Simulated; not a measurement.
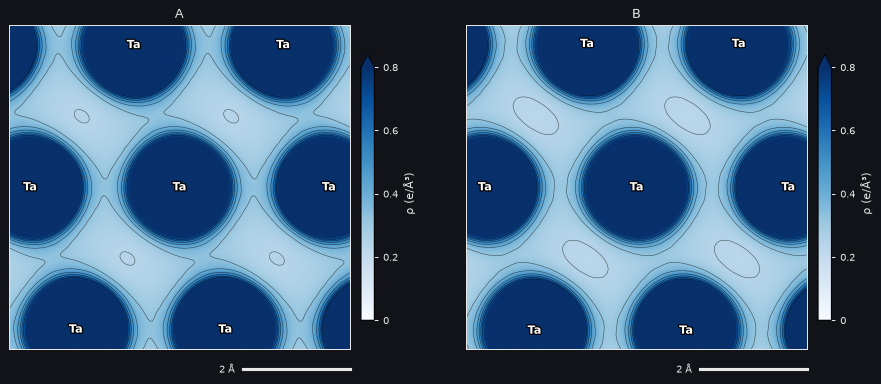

Ta. The valence electron density of two cells that differ in size and shape, on the (010) plane of each (indices in the axes of the calculation cell), at one length scale and on one colour scale: B has 17.7 Å³ an atom and A 16.9.

Space group I4/mmm; computed without spin polarisation.

Level of theory: DFT r2SCAN, scalar-relativistic, plane waves, PAW.

In a PAW calculation such maps are meaningful between the atoms, not at the nuclei.

> What does the compression do to the bonding and the properties?

From the larger cell to the smaller, the shortest Ta–Ta contact goes from 2.85 to 2.80 Å, and the density at its midpoint from 0.31 to 0.33 e/Å³; the pressure goes from 3.7 to 15 GPa.

Two timed runs behind this (r2SCAN single point) took 40 s of wall time each, on one thread of Intel Xeon at 2.5 GHz (Skylake/Cascade Lake). The hosts were shared, and the program was a development build.
